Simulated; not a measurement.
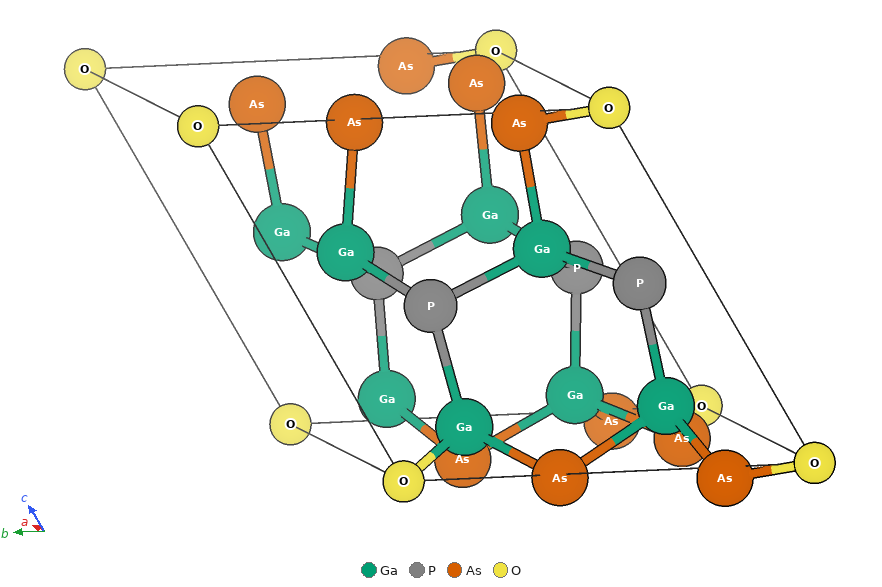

A ball-and-stick rendering, viewed from a general direction. The frame is the simulation cell; atoms at its boundary are shown with their periodic copies. Some neighbours outside the box are added. Cell: a = 7.844 Å, b = 7.844 Å, c = 7.847 Å, α = 60.01°, β = 60.01°, γ = 60.00°.

Give a description of the structure.

Formula: Ga8As4P4O. The atoms as placed leave only P1. The cell has 17 atoms, namely 8 Ga, 4 As, 4 P, 1 O.

The structure comes from a structure listed in the Materials Project, repeated into a supercell with a point defect put in. Later steps of the study changed the cell or its atoms. An electronic-structure calculation with the program was run on it.

Run time: the PBEsol path search behind this (17 atoms in its input) needed 3.3 min (wall time) on 4 threads of Intel Xeon 6975P-C (Granite Rapids), with a peak memory of 2.4 GiB. The host was shared, and the program was a development build.
